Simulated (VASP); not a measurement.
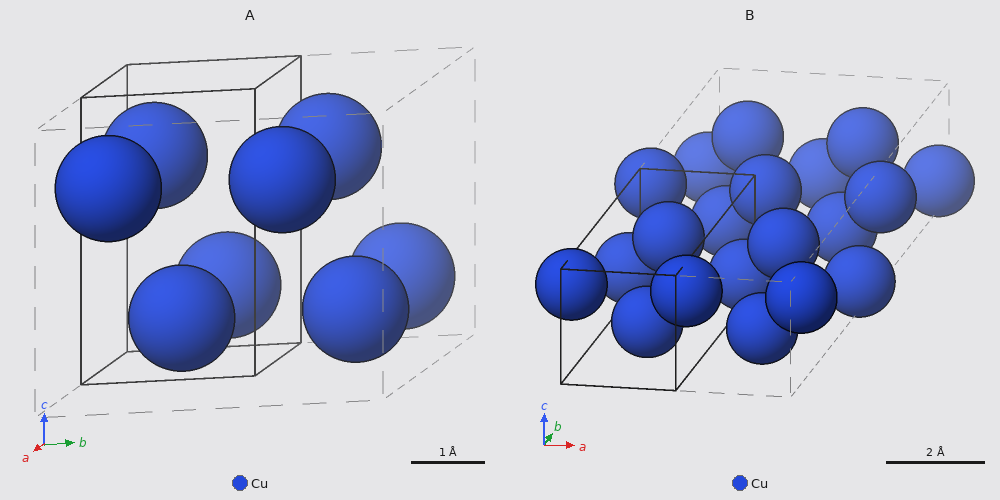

Two structures of Cu, each relaxed (cell and atoms) at zero pressure; conventional cells in solid outline, small ones repeated, each panel with its own scale. Alike in all runs: VASP 6.6.1; functional LDA; VASP's PAW LDA potentials, release 64 (Cu); cutoff 600 eV; occupations fermi-dirac, width 0.05 eV; no spin polarisation; no spin-orbit coupling.

> Give the type and space group of each panel.

A: hexagonal close-packed (Mg type), P6₃/mmc; B: 4 atoms a cell on a base-centred orthorhombic lattice, Cmcm.

> Which of these is lowest in energy, and how far above it do the others lie?

A, then B (+141 meV/atom), static energies at zero smearing.

> Collect the results in a table.

| panel | space group | E − E(lowest) (meV/atom) | volume (Å³/atom) |
| --- | --- | --- | --- |
| A | P6₃/mmc | 0 | 11.0 |
| B | Cmcm | 141 | 11.5 |

The starts are database entries or structure types tried for this composition, and the most stable form need not be among them.

Run times: of two timed runs behind this (LDA cell relaxation; inputs of 2 atoms), the shorter took 23 s of wall time and the longer 2.4 min, on one MPI rank of Intel Xeon Platinum 8488C (Sapphire Rapids). Launch command: `mpirun -np 1 vasp_std > vasp.out`. The hosts were shared with other jobs, which can slow a run.
